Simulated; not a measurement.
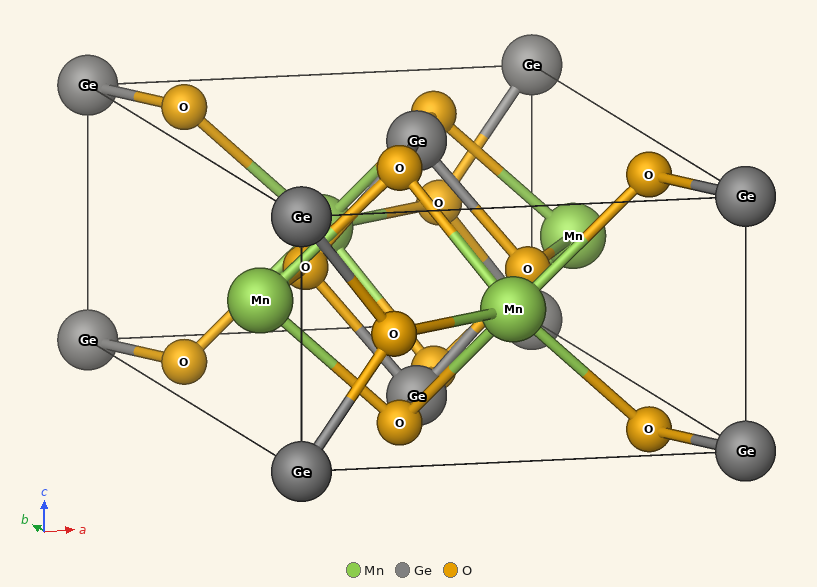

Ball-and-stick drawing of the structure, looking slightly off an axis. One simulation cell is framed, with atoms on its boundary repeated.

```
CELL_PARAMETERS angstrom
5.30180 0.00000 0.00000
0.00000 9.34414 0.00000
0.00000 0.00000 2.97634
ATOMIC_POSITIONS crystal
Mn 0.06220 0.32220 0.50000
Mn 0.93780 0.67780 0.50000
Mn 0.56220 0.17780 0.50000
Mn 0.43780 0.82220 0.50000
Ge 0.00000 0.00000 0.00000
Ge 0.50000 0.50000 0.00000
O 0.22950 0.04330 0.50000
O 0.77050 0.95670 0.50000
O 0.72950 0.45670 0.50000
O 0.27050 0.54330 0.50000
O 0.37220 0.31410 0.00000
O 0.62780 0.68590 0.00000
O 0.87220 0.18590 0.00000
O 0.12780 0.81410 0.00000
```

Setup: DFT, PAW plane waves, PBE+U; a 420 eV plane-wave basis, Brillouin-zone sampling on a 4×2×6 mesh, Fermi-Dirac smearing of 0.02 eV, U_eff = 5.57 eV on Mn d, collinear spins.

Q: Where do the moments sit, and how are they aligned?

A: In the lowest state found: antiferromagnetic (within this cell). Site moments: 2 Mn +4.2 μB and 2 Mn −4.2 μB. The net spin moment of the whole cell is 0.0 μB.

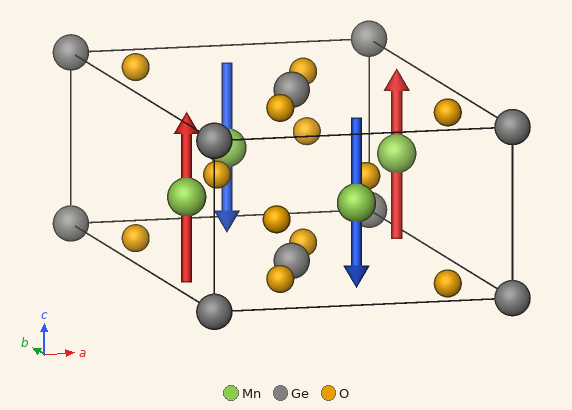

Arrows are the site magnetic moments above 0.25 μB (those induced on non-metal atoms are left out); longer means larger, and red and blue are up and down (without spin-orbit coupling the axis itself is arbitrary).

Shown is a structure as deposited in the Crystallography Open Database, scaled to 102.3 % of the listed volume, as it stood before any relaxation. It was the input of a calculation with the program.

At this level of theory the cell isn't at rest (compressed, at 7 GPa), so its distances can differ from those at equilibrium, the more so the softer the solid, and its magnetic state may change on relaxation.

Time and hardware: the run behind this (14 atoms in its input) took 1.7 min of wall time on 2 threads (processor not recorded). The program was a development build.
